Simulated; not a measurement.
The structure in question:

```
Fe Co
1.0
     2.78034    0.00000    0.00000
     0.00000    2.78034    0.00000
     0.00000    0.00000    2.78034
Fe Co
1 1
Cartesian
  1.3902 1.3902 1.3902
  0.0000 0.0000 0.0000
```

Q: What crystal do these data define?

A: It has the composition FeCo. The structure has Pm-3m (No. 221) symmetry and a primitive cubic lattice. This arrangement goes by the name caesium chloride (CsCl, B2) type. With Z = 1, the cell contains 1 Fe, 1 Co. Each Fe is bonded to eight Co in a cubic arrangement at 2.41 Å. The neighbours of Co are eight Fe in a cubic arrangement at 2.41 Å. Some metal-metal contacts may not be counted. The bonds build a three-dimensional framework.

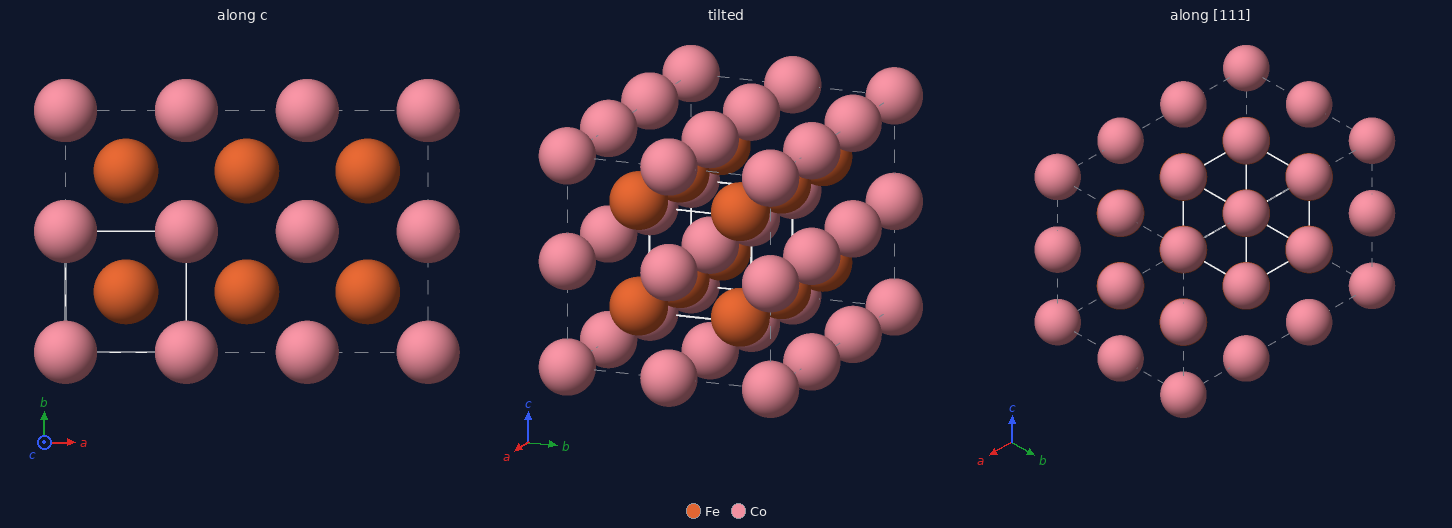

This spheres-only model is shown along the c axis, slightly off an axis and along [111]. One conventional unit cell is drawn solid; the view covers 3×2×2 cells.

The cell started as a structure based on an entry of the Crystallography Open Database. The cell was then strained or its atoms displaced on purpose. It went into a calculation with the program.

At this level of theory the cell isn't at rest (compressed, at 14 GPa), so its distances can differ from those at equilibrium, the more so the softer the solid.

Timing: the r2SCAN single point behind this (2 atoms in its input) took 45 s of wall time on one thread of Intel Xeon Platinum 8259CL (Skylake/Cascade Lake), with a peak memory of 0.54 GiB. The command was `dft run input.yaml --threads 1 --pin off --max-ram 2560MiB --backend cpu --events-out ev --progress --plain --runs-dir out`. The host was shared with other jobs. The program was a development build.
